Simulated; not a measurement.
# Mending a single-point calculation on MoN2

System: MoN2 (6 atoms in the cell).
Method of run 1: DFT, PBE, plane waves, PAW.

The structure derives from a Materials Project entry. Text and figures count atoms from 1; the logs count them from 0 in places.

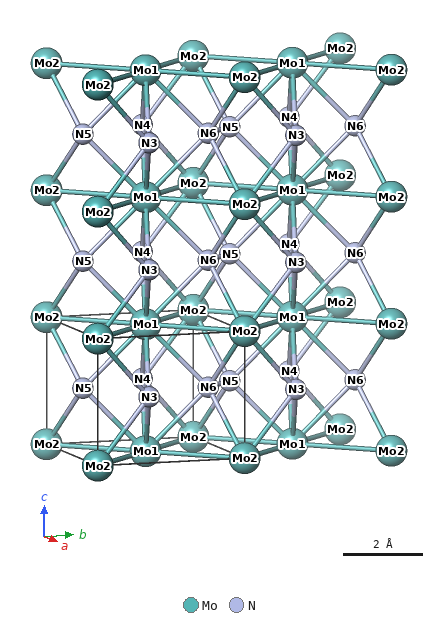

**Figure 1.** The input geometry (ball-and-stick view of the cell of the calculation, repeated 1 × 2 × 3, seen slightly off an axis; atoms are numbered from 1 in the order of the input).

**Input file, run 1**
```yaml
crystal:
  lattice:
    - [3.9702127571, 0.0, 0.0]
    - [0.0, 3.9702127571, 0.0]
    - [0.0, 0.0, 3.277883964]
  atoms:
    - { symbol: MOx, position: [0.5, 0.5, 0.0] }
    - { symbol: Mo, position: [0.0, 0.0, 0.0] }
    - { symbol: "N", position: [0.8879039728, 0.3879039728, 0.5] }
    - { symbol: "N", position: [0.1120960272, 0.6120960272, 0.5] }
    - { symbol: "N", position: [0.3879039728, 0.1120960272, 0.5] }
    - { symbol: "N", position: [0.6120960272, 0.8879039728, 0.5] }
basis:
  ecutwfc: 420
kpoints:
  mp_grid: { grid: [12, 12, 20] }
hamiltonian:
  xc: pbe
scf:
  occupations: { method: gaussian, width: 0.15 }
  max_iter: 60
output:
  forces: true
  eigenvalues: true
  stress: true
```

Launched with:
```bash
dft run input.yaml --threads 1 --pin off --max-ram 2560MiB --backend cpu --events-out ev --progress --plain --runs-dir out
```

Hardware: 1 thread of Intel Xeon (Granite Rapids), 192 GiB of memory available, shared host.

**Output (run 1)**
```
Error: YAML parse error: error: line 7 column 17: `MOx` is not an element symbol (H … Og, case-exact)
 --> <input>:7:17
  |
5 |     - [0.0, 0.0, 3.277883964]
6 |   atoms:
7 |     - { symbol: MOx, position: [0.5, 0.5, 0.0] }
  |                 ^ `MOx` is not an element symbol (H … Og, case-exact)
8 |     - { symbol: Mo, position: [0.0, 0.0, 0.0] }
9 |     - { symbol: "N", position: [0.8879039728, 0.3879039728, 0.5] }
  |
```

What should be changed in this input?

This input holds a deliberate fault: an unknown element (`crystal.atoms[0].symbol`). The program refused the input: “YAML parse error: error: line 7 column 17: `MOx` is not an element symbol (H … Og, case-exact) --> <input>:7:17 | 5 | - [0.0, 0.0, 3.277883964] 6 | atoms: 7 | - { symbol: MOx, position: [0.5, 0.5, 0.0] } | ^ `MOx` is not an element symbol (H … Og, case-exact) 8 | - { symbol: Mo, position: [0.0, 0.0, 0.0] } 9 | - { …”

A run of the same system that converges differs from this input as follows (lines with − go, lines with + come):
```diff
-    - { symbol: MOx, position: [0.5, 0.5, 0.0] }
+    - { symbol: Mo, position: [0.5, 0.5, 0.0] }
-  max_iter: 60
```

**Output, shortened to warnings, some set-up lines, iterations and results (run 2)**
```
Basis set: ecut = 420 eV, 1027 PW (Γ), exchange–correlation on 54×54×48 points (8 copies of the dense FFT grid, shifted against one another)
Symmetry: 16 space group operations
k-points: 308 of 2880
Initial density: superposition of atomic densities (neutral atoms: chi_scale 0, normalization atom), corrected by the library's trained network
[...]
SCF iter   1: F=—  HF=-11443.534623 eV  |F-HF|=—  |Δ(HF+E_count)|=         —  Δρ=1.24e-2  dr2=4.79e-2  ethr=1.77e-3  ⟨swp⟩=5.0  Hψ=38011  notcnv=0
SCF iter   2: F=—  HF=-11443.532581 eV  |F-HF|=—  |Δ(HF+E_count)|=   2.04e-3  Δρ=6.56e-3  dr2=1.24e-2  ethr=9.99e-5  ⟨swp⟩=1.1  Hψ=11771  notcnv=0
SCF iter   3: F=—  HF=-11443.532104 eV  |F-HF|=—  |Δ(HF+E_count)|=   4.78e-4  Δρ=9.77e-4  dr2=2.79e-4  ethr=2.59e-5  ⟨swp⟩=2.4  Hψ=12302  notcnv=0
SCF iter   4: F=—  HF=-11443.532109 eV  |F-HF|=—  |Δ(HF+E_count)|=   5.58e-6  Δρ=1.84e-4  dr2=1.32e-5  ethr=5.82e-7  ⟨swp⟩=2.1  Hψ=13633  notcnv=0
SCF iter   5: F=—  HF=-11443.532161 eV  |F-HF|=—  |Δ(HF+E_count)|=   5.23e-5  Δρ=4.22e-5  dr2=8.47e-7  ethr=2.75e-8  ⟨swp⟩=2.4  Hψ=12471  notcnv=0
SCF iter   6: F=-11443.532161 eV  HF=-11443.532161 eV  |F-HF|=6.00e-10  |Δ(HF+E_count)|=   9.69e-8  Δρ=1.07e-5  dr2=5.82e-8  ethr=2.08e-10  ⟨swp⟩=7.2  Hψ=36071  notcnv=0
SCF 1 converged in 6 iterations: F = -11443.532161 eV  dr2 = 5.82e-8
SCF converged after 6 iterations
Free energy (F): -11443.532161 eV
Harris-Foulkes:  -11443.532161 eV  (|F-HF|=6.00e-10)
Internal energy: -11443.499083 eV  (E = F + TS)
E sigma→0 (E₀):  -11443.515622 eV
Entropy (-TS):   -0.033078 eV (-5.513 meV/atom)
Fermi energy:    19.270978 eV
--- Per-component energies (eV) ---
  E_band       = -9.173277
  E_kinetic    = 1416.819174
  E_local      = -2014.551840  (includes V_loc(G=0)·N_el)
  E_nonlocal   = 472.524253
  E_hartree    = 622.728364
  E_xc         = -608.273679
  E_vxc        = -765.198004  (∫ρ·V_xc dr)
  E_paw        = -6911.682247  (= ΣΔE_a)
  E_vpaw       = -364.226235  (= ΣTr[D̂ρ^β])
  E_aug_tail   = 0.000490  (compensation charges beyond the density's cutoff)
  E_ewald      = -4421.063598
  E_smearing   = -0.033078  (= −TS)
  E_closure    = 0.000000  (closes the sum)
  Σ components = -11443.532161   (vs F -11443.532161, Δ=0.00e0)
--- Forces (eV/Å), atoms counted from 1 ---
  atom   1  Mo    -0.00000000     0.00000000     0.00000000
  atom   2  Mo     0.00000000    -0.00000000     0.00000000
  atom   3  N     -1.58181603    -1.58181603     0.00000000
  atom   4  N      1.58181603     1.58181603     0.00000000
  atom   5  N     -1.58181603     1.58181603     0.00000000
  atom   6  N      1.58181603    -1.58181603     0.00000000
  max |Σ_I F_I| component: 1.33e-15 eV/Å
--- Stress (GPa, compression-positive) ---
       55.523782       0.000000       0.000000
        0.000000      55.523782       0.000000
        0.000000       0.000000     -53.147519
  P = ⅓ Tr σ = 19.3000 GPa (193.000 kbar)
```

**The two runs side by side**

| quantity | run 1 | run 2 |
| --- | --- | --- |
| outcome | refused | converged |
| free energy per atom (eV) | – | −1907.2554 |
| gap on the mesh (eV) | – | 0.00 |
| pressure (GPa) | – | 19.30 |
| volume per atom (Å³) | – | 8.61 |
| largest force (eV/Å) | – | 2.237 |
| SCF iterations | – | 6 |
| irreducible k-points | – | 308 |
| plane waves at Γ | – | 1027 |
